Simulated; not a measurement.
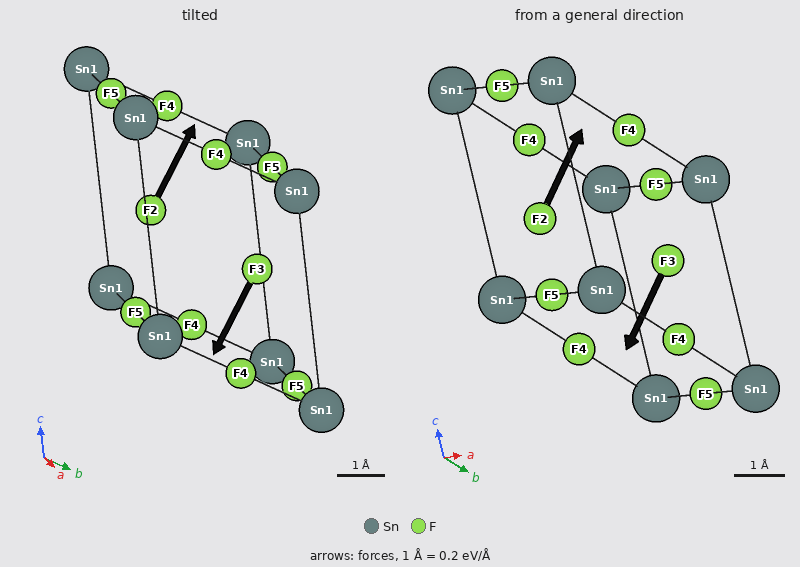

An orthographic spheres-only view of the structure, slightly off an axis and from a general direction. The edges of the cell (the run's own, in a reduced setting) are marked. The arrows are the computed forces on the atoms.

System: SnF₄. The calculation used an electronic-structure code, DFT, PBE with spin-orbit coupling, plane waves, PAW, with plane-wave cutoff 420 eV, k-points about 0.27 Å⁻¹ apart, no moments seeded, so the run stays non-magnetic, spinor wavefunctions.

> Are the atoms in equilibrium?

No. The atoms still feel forces of up to about 0.36 eV/Å, far above a usual threshold of 0.01 to 0.03 eV/Å.

> Name the atom under the greatest force.

F2 and F3, about 0.36 eV/Å.

It derives from a structure as deposited in the Crystallography Open Database. Earlier steps of the study may have refined or changed the cell and positions. It went into a calculation with the program.

Run time: the run behind this (5 atoms in its input) took 49 s on one NVIDIA H100 GPU, with 2 threads of AMD EPYC 7R13 (Zen 3). The host was shared with other jobs. The program was a development build.
